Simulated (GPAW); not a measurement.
# Y (P6_3/mmc) in GPAW: notebook

The runs below take Y through band structure, with LDA, PBE, PBEsol, RPBE.

All numbers are computed with GPAW 26.7.0; they aren't measurements. Logs are shortened: lines on timing, memory, paths and dates and some standing lists are left out, and cuts for length are marked. The log counts tension as positive stress, the text compression.

**1. The structure**

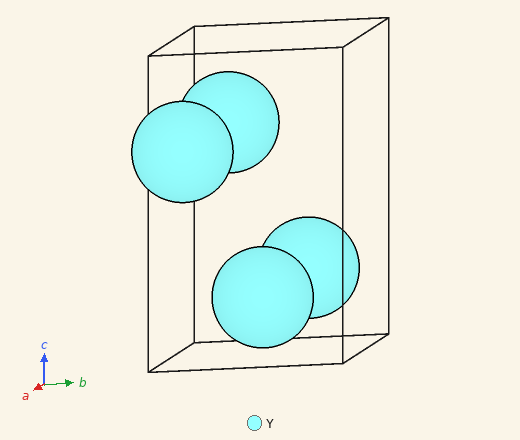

The structure, seen slightly off an axis (yttrium teal).

**2. Band structure, LDA**

run.py

```python
from ase.dft.bandgap import bandgap
from ase.io import read, write
from ase.units import GPa
from gpaw import GPAW, PW

atoms = read('Y.xyz')

calc = GPAW(mode=PW(600),
            xc='LDA',
            kpts={'size': (8, 8, 5), 'gamma': True},
            occupations={'name': 'fermi-dirac', 'width': 0.05},
            nbands=23,
            convergence={'density': 1e-05, 'energy': 1e-05},
            maxiter=150,
            txt='gpaw.txt')
atoms.calc = calc
energy = atoms.get_potential_energy()
forces = atoms.get_forces()
stress = atoms.get_stress()
calc.write('gs.gpw')
write('result.traj', atoms)
print(f'Energy: {energy:.6f} eV')
print('Forces (eV/A):')
print(forces.round(4))
print('Stress (GPa):', (stress / GPa).round(3))
print('Fermi level:', round(calc.get_fermi_level(), 4), 'eV')
print(f'Gap: {bandgap(calc)[0]:.4f} eV, direct: {bandgap(calc, direct=True)[0]:.4f} eV')

path = atoms.cell.bandpath('GMKGALHA,LM,KH', npoints=80, eps=1e-4)
bs_calc = calc.fixed_density(kpts=path, symmetry='off', nbands=37,
                             convergence={'bands': 'CBM+6.0', 'eigenstates': 1e-6}, txt='bands.txt')
bs = bs_calc.band_structure()
bs.write('bs.json')
print(f'Gap on the path: {bandgap(bs_calc)[0]:.4f} eV')
```

Y.xyz

```xyz
2
Lattice="3.6474000000 0.0000000000 0.0000000000 -1.8237000000 3.1587410578 0.0000000000 0.0000000000 0.0000000000 5.7306000000" Properties=species:S:1:pos:R:3 pbc="T T T"
Y      1.8237000002      1.0529136858      4.2979500000
Y     -0.0000000002      2.1058273720      1.4326500000
```

Potentials or basis: the program's PAW data sets (release 1.2.1) made for this functional, pw.

Launch:

```console
OMP_NUM_THREADS=1 python run.py
```

gpaw.txt:

```text
__  _  _
 | _ |_)|_||  |
 |__||  | ||/\| - 26.7.0

Input parameters:
  mode=PW(ecut=600.0),
  convergence={'density': 1e-05, 'energy': 1e-05},
  kpts=MonkhorstPack(size=(8, 8, 5), gamma=True),
  maxiter=150,
  nbands=23,
  occupations=Occupations(name='fermi-dirac', width=0.05),
  xc=XC(name='LDA')

Diagonalizing LCAO Hamiltonian
Converting LCAO to pw mode

           Y

        Y

Atoms  # Å, Bohr magnetons
|   | symbol |         x |        y |        z |    initial magnetic moments |
|---|--------|-----------|----------|----------|-----------------------------|
| 0 |      Y |  1.823700 | 1.052914 | 4.297950 | ( 0.0000,  0.0000,  0.0000) |
| 1 |      Y | -0.000000 | 2.105827 | 1.432650 | ( 0.0000,  0.0000,  0.0000) |

Unit cell  # Å
| periodic |         x |        y |        z |  lengths |     angles |
|----------|-----------|----------|----------|----------|------------|
|      yes |  3.647400 | 0.000000 | 0.000000 | 3.647400 |  90.000000 |
|      yes | -1.823700 | 3.158741 | 0.000000 | 3.647400 |  90.000000 |
|      yes |  0.000000 | 0.000000 | 5.730600 | 5.730600 | 120.000000 |

Number of symmetries: 12
Symmetry operations  # r_c * U_cc + t_c -> r_c
|    | kind |            matrix            |
|----|------|------------------------------|
|  0 |  σ   |  1, 1, 0,  0,-1, 0,  0, 0, 1 |
|  1 |  S6  |  1, 1, 0, -1, 0, 0,  0, 0,-1 |
|  2 |  E   |  1, 0, 0,  0, 1, 0,  0, 0, 1 |
|  3 |  C2  |  1, 0, 0, -1,-1, 0,  0, 0,-1 |
|  4 |  C2  |  0, 1, 0,  1, 0, 0,  0, 0,-1 |
|  5 |  C3  |  0, 1, 0, -1,-1, 0,  0, 0, 1 |
|  6 |  S6  |  0,-1, 0,  1, 1, 0,  0, 0,-1 |
|  7 |  σ   |  0,-1, 0, -1, 0, 0,  0, 0, 1 |
|  8 |  σ   | -1, 0, 0,  1, 1, 0,  0, 0, 1 |
|  9 |  i   | -1, 0, 0,  0,-1, 0,  0, 0,-1 |
| 10 |  C3  | -1,-1, 0,  1, 0, 0,  0, 0, 1 |
| 11 |  C2  | -1,-1, 0,  0, 1, 0,  0, 0,-1 |

BZ-sampling:
  Number of BZ points: 320
  Number of IBZ points: 40

  Monkhorst-Pack size: [8, 8, 5]
  Monkhorst-Pack shift: [0.0625, 0.0625, 0.0]

K-points  # in reciprocal-cell coordinates
|     |                                coordinates |     weight |
|-----|--------------------------------------------|------------|
|   0 | (  0.00000000,   0.00000000,   0.00000000) | 0.00312500 |
|   1 | (  0.00000000,   0.00000000,   0.20000000) | 0.00625000 |
|   2 | (  0.00000000,   0.00000000,   0.40000000) | 0.00625000 |
|   3 | (  0.12500000,   0.00000000,  -0.40000000) | 0.01875000 |
|   4 | (  0.12500000,   0.00000000,  -0.20000000) | 0.01875000 |
|   5 | (  0.12500000,   0.00000000,   0.00000000) | 0.01875000 |
|   6 | (  0.12500000,   0.00000000,   0.20000000) | 0.01875000 |
|   7 | (  0.12500000,   0.00000000,   0.40000000) | 0.01875000 |
|   8 | (  0.25000000,  -0.12500000,   0.00000000) | 0.01875000 |
|   9 | (  0.25000000,  -0.12500000,   0.20000000) | 0.03750000 |
| ... |                                            |            |
|  39 | (  0.50000000,   0.50000000,   0.40000000) | 0.01875000 |

Plane wave coefficients: 2243
Cutoff: 600.0 eV

Spin-components: 1 (collinear spins)
Bands:           23
Projectors:      12
Spin-degeneracy: 2
Datatype:        complex128

Parallelization:
  kpt:    1
  domain: 1
  band:   1

Density:
  Valence electrons: 22.0
  Components: 1
  Grid points: [21 21 35]
  Charge: 0.0  # |e|

Potential:
  Grid points: [21 21 35]

species:
  Y:
    name:    Yttrium
    Z:       39.0
    valence: 11
    core:    28
    charge:  0.0  # [|e|]
    compensation charges:
      type: gauss
      rc: 0.40  # [Å]
      lmax: 2
    cutoffs:
      filter: 2.39  # [Å]
      core: 1.70  # [Å]
    projectors
    | kind |    occ | energy [eV] | rcut [Å] |
    |------|--------|-------------|----------|
    |   4s |  2.000 |     -47.976 |    1.328 |
    |   5s |  2.000 |      -4.228 |    1.328 |
    |   4p |  6.000 |     -27.951 |    1.318 |
    |   5p |  0.000 |      -1.496 |    1.318 |
    |   4d |  1.000 |      -2.645 |    1.286 |
    |    d |        |      24.567 |    1.286 |

    Using partial waves for Y as LCAO basis

Reference energy: -183975.772846  # eV

eigensolver:
  PPCG
  Converge bands: occupied
  niter=2

density mixing:
  MSR1-Mixer
  Pratt-step length: 0.05
  Maximum mixing coefficient: 0.75
  Old densities: 10
  SVD Regularization: 0.005
  Good broyden scale: 1.0
  Trust region scale: 1.0
  Backstep threshold: 4.0
  History deletion threshold: 6.0
  Fourier metric: weight=20.0, sigma=0.015

occupation numbers:
  Fermi-Dirac:
    width: 0.0500  # eV

poisson solver:
  ecut: 4800.0  # eV

xc functional:
  name: None

convergence criteria:
[... 6 lines left out ...]
|iter     | |      energy | eigst |  dens |
|---------|-|-------------|-------|-------|
|iter:   1| |  -10.524438 | -0.30 |       |
|iter:   2| |  -10.501917 | -2.58 | -1.43 |
|iter:   3| |  -10.385744 | -1.83 | -1.46 |
|iter:   4| |  -10.388608 | -3.40 | -2.03 |
|iter:   5| |  -10.389505 | -4.78 | -2.38 |
|iter:   6| |  -10.389510 | -6.50 | -3.63 |
|iter:   7| |  -10.389511c| -7.00 | -4.08 |
|iter:   8| |  -10.389511c| -7.51c| -4.10 |
|iter:   9| |  -10.389511c| -8.54c| -5.03c|

Converged in 9 steps
Energy contributions relative to reference atoms: (reference = -183975.772846)

Energy contributions:
  Kinetic:          -3.755247
  Coulomb:           4.452703
  Zero:             -0.286876
  External:          0.000000
  Xc:              -10.779777
  Entropy:          -0.040627
  Spinorbit:         0.000000
  ----------------------------
  Free energy:     -10.409824
  Extrapolated:    -10.389511

dipole moment: (0.000000, 0.000001, 0.000001)  # |e|*Ang

Fermi level: 6.132
Eigenvalues  # (at kpt = [0.000, 0.000, 0.000])
| band index |      eig [eV] | occ [0-2] |
|------------|---------------|-----------|
|          0 |       -36.433 |     2.000 |
|        ... |               |           |
|          2 |       -16.765 |     2.000 |
|          3 |       -16.296 |     2.000 |
|          4 |       -16.296 |     2.000 |
|          5 |       -16.208 |     2.000 |
|          6 |       -16.208 |     2.000 |
|          7 |       -16.174 |     2.000 |
[... 8 lines left out ...]
|         16 |         8.864 |     0.000 |
|         17 |         8.864 |     0.000 |
|        ... |               |           |
|         22 |        16.756 |     0.000 |

No gap
No difference between direct/indirect transitions

Forces  # eV/Ang
|        x |       y |        z |
|----------|---------|----------|
|  0.00000 | 0.00000 | -0.00002 |  # Y    0
| -0.00000 | 0.00000 |  0.00002 |  # Y    1

Stress tensor  # eV/Ang^3
|         x |         y |         z |
|-----------|-----------|-----------|
|  0.022955 | -0.000000 |  0.000000 |
| -0.000000 |  0.022955 | -0.000000 |
|  0.000000 | -0.000000 |  0.026074 |

# Writing to gs.gpw (mode='')
```

Wall time 80 s (1 thread of Arm Neoverse V2, shared host); peak memory 0.35 GiB.

What came out:

```yaml
Free_energy: -10.4098 eV
Pressure: -3.8 GPa
Band_gap_along_the_path: none (metal or under the smearing width)
```

Levels at the corners of the path, in eV from the Fermi level:
| point | band 6 | band 7 | band 8 | band 9 | band 10 | band 11 | band 12 | band 13 | band 14 | band 15 |
| --- | --- | --- | --- | --- | --- | --- | --- | --- | --- | --- |
| Γ | -22.34 | -22.34 | -22.31 | -4.64 | -1.85 | 0.93 | 1.71 | 1.71 | 1.99 | 2.30 |
| M | -22.54 | -22.46 | -22.40 | -1.66 | -1.17 | -0.80 | -0.07 | 1.37 | 1.44 | 2.02 |
| K | -22.55 | -22.55 | -22.54 | -0.68 | -0.64 | -0.64 | -0.41 | 1.05 | 1.05 | 2.28 |
| Γ | -22.34 | -22.34 | -22.31 | -4.64 | -1.85 | 0.93 | 1.71 | 1.71 | 1.99 | 2.30 |
| A | -22.38 | -22.38 | -22.38 | -3.22 | -3.22 | 0.93 | 0.93 | 1.63 | 1.63 | 1.63 |
| L | -22.47 | -22.45 | -22.45 | -1.63 | -1.63 | 0.07 | 0.07 | 1.40 | 1.40 | 2.73 |
| H | -22.64 | -22.41 | -22.41 | -0.39 | -0.39 | -0.35 | -0.35 | 0.43 | 0.43 | 2.69 |
| A | -22.38 | -22.38 | -22.38 | -3.22 | -3.22 | 0.93 | 0.93 | 1.63 | 1.63 | 1.63 |
| L | -22.47 | -22.45 | -22.45 | -1.63 | -1.63 | 0.07 | 0.07 | 1.40 | 1.40 | 2.73 |
| M | -22.54 | -22.46 | -22.40 | -1.66 | -1.17 | -0.80 | -0.07 | 1.37 | 1.44 | 2.02 |
| K | -22.55 | -22.55 | -22.54 | -0.68 | -0.64 | -0.64 | -0.41 | 1.05 | 1.05 | 2.28 |
| H | -22.64 | -22.41 | -22.41 | -0.39 | -0.39 | -0.35 | -0.35 | 0.43 | 0.43 | 2.69 |

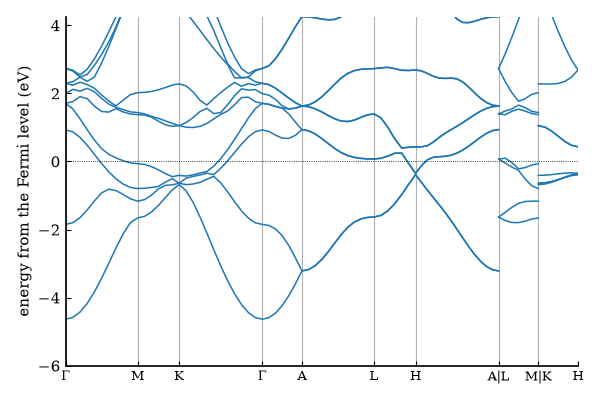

Bands along the path. Deeper bands lie below the picture.

(Part 1 of 2 ends here.)
